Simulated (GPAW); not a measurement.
Input of the run:

```python
from ase import Atoms
from ase.dft.bandgap import bandgap
from ase.io import write
from ase.units import GPa
from gpaw import GPAW, PW

atoms = Atoms(['Sr', 'Cl', 'Cl'],
              cell=[[0.0, 3.48835, 3.48835],
                    [3.48835, 0.0, 3.48835],
                    [3.48835, 3.48835, 0.0]],
              scaled_positions=[[0.0, 0.0, 0.0],
                                [0.75, 0.75, 0.75],
                                [0.25, 0.25, 0.25]],
              pbc=True)

calc = GPAW(mode=PW(600),
            xc='MGGA_X_R2SCAN+MGGA_C_R2SCAN',
            kpts={'size': (7, 7, 7), 'gamma': True},
            occupations={'name': 'fermi-dirac', 'width': 0.05},
            nbands=22,
            convergence={'density': 1e-05, 'energy': 1e-05},
            maxiter=150,
            txt='gpaw.txt')
atoms.calc = calc
energy = atoms.get_potential_energy()
forces = atoms.get_forces()
stress = atoms.get_stress()
calc.write('gs.gpw')
write('result.traj', atoms)
print(f'Energy: {energy:.6f} eV')
print('Forces (eV/A):')
print(forces.round(4))
print('Stress (GPa):', (stress / GPa).round(3))
print('Fermi level:', round(calc.get_fermi_level(), 4), 'eV')
print(f'Gap: {bandgap(calc)[0]:.4f} eV, direct: {bandgap(calc, direct=True)[0]:.4f} eV')

path = atoms.cell.bandpath('GXWKGLUWLK,UX', npoints=100, eps=1e-4)
bs_calc = calc.fixed_density(kpts=path, symmetry='off', nbands=38,
                             convergence={'bands': 'CBM+6.0', 'eigenstates': 1e-6}, txt='bands.txt')
bs = bs_calc.band_structure()
bs.write('bs.json')
print(f'Gap on the path: {bandgap(bs_calc)[0]:.4f} eV')
```

System: fluorite-type SrCl$_{2}$, space group Fm-3m, 3 atoms in the primitive cell.

Computed with GPAW 26.7.0: r2SCAN, GPAW PAW data sets (gpaw-data 1.2.1), no spin polarisation, no spin-orbit coupling, 7×7×7 k mesh, 600 eV cutoff, Fermi-Dirac smearing of 0.05 eV.

Predict the main features of the band structure. The path is Γ–X–W–K–Γ–L–U–W–L–K|U–X.

The bands leave a gap. The gap along this path is 5.97 eV, from the valence-band top at X to the conduction-band bottom at Γ; the smallest direct gap, at X, is only slightly larger at 6.00 eV. At X the lowest conduction band lies only 0.03 eV higher. The top valence level at X is a single band, not degenerate (spin aside). The top valence band spans 1.1 eV and the lowest conduction band 1.4 eV. The direct gaps are 6.32 eV at Γ, 6.56 eV at U and 8.39 eV at L.

The PAW data sets were made with another functional. LDA, GGA and most meta-GGA functionals understate gaps.

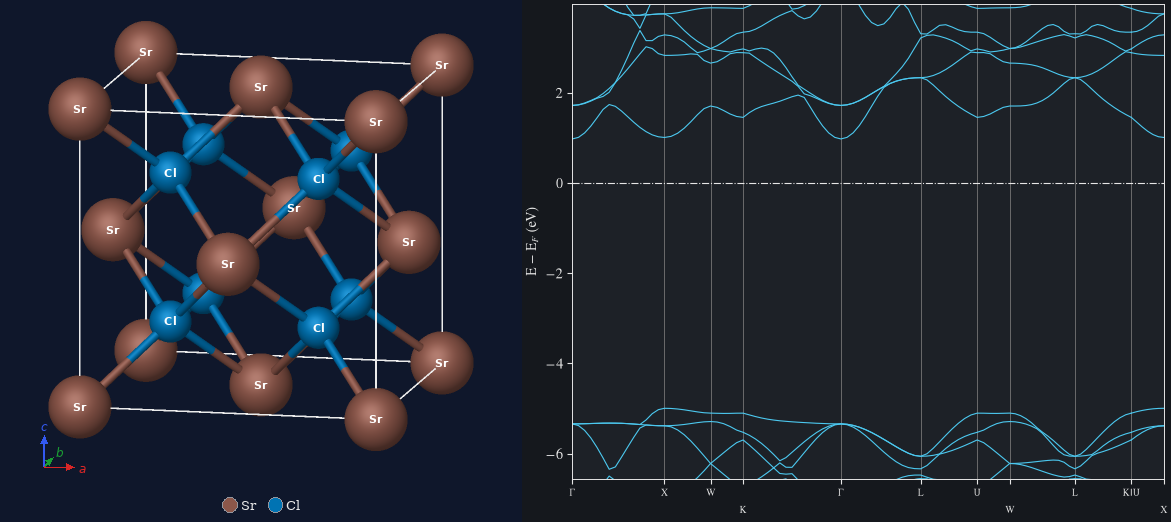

Band structure, beside the structure. Energies are counted from the Fermi level.

Timing: the r2SCAN band structure behind this (3 atoms in its input) took 8.1 min on one thread of Arm Neoverse V1. The host was shared with other jobs.
